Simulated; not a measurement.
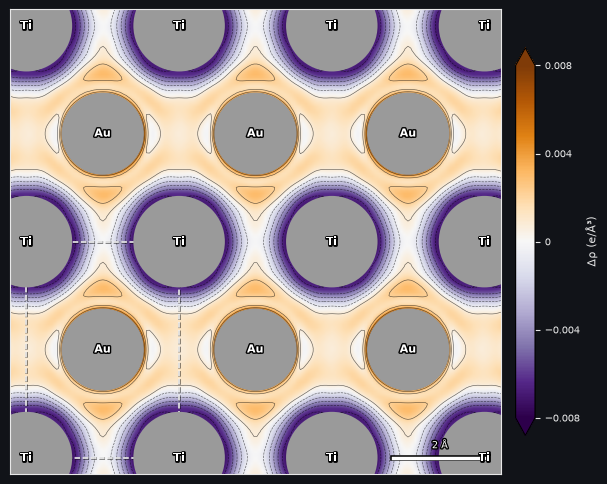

TiAu: difference of two self-consistent densities at the same geometry, ρ(r2SCAN) − ρ(PBE), on the (011) plane of the conventional cell. Grey discs cover the cores, where the PAW densities can't be compared. Cores are masked to 1.0 Å (Ti) and 0.9 Å (Au).

Space group Pm-3m. Spin-orbit coupling, left out here, splits and shifts the levels of such heavy elements, by tenths of an eV up to several eV.

Both runs: unnamed code, scalar-relativistic, plane waves and PAW, same cutoff, k-points and PAW files (made with PBE).

```
CELL_PARAMETERS angstrom
3.25400 0.00000 0.00000
0.00000 3.25400 0.00000
0.00000 0.00000 3.25400
ATOMIC_POSITIONS crystal
Ti 0.50000 0.50000 0.50000
Au 0.00000 0.00000 0.00000
```

> What differs between the two levels of theory?

Against PBE, and outside the masked cores, the largest gain lies at the edge of the masked core of Au, and the largest loss lies at the edge of the masked core of Ti.
- Bader charges are Ti +1.37 and Au −1.37 e with PBE and Ti +1.48 and Au −1.48 e with r2SCAN. Among metals such charges hang on how the charge between the atoms is shared out.
- At this volume the pressure is 1 GPa with PBE and −2 GPa with r2SCAN.

Run times: 8.9 s (r2SCAN) and 7.5 s (base cell), on 1 thread of Intel(R) Xeon(R) 6975P-C (Granite Rapids) (shared host).
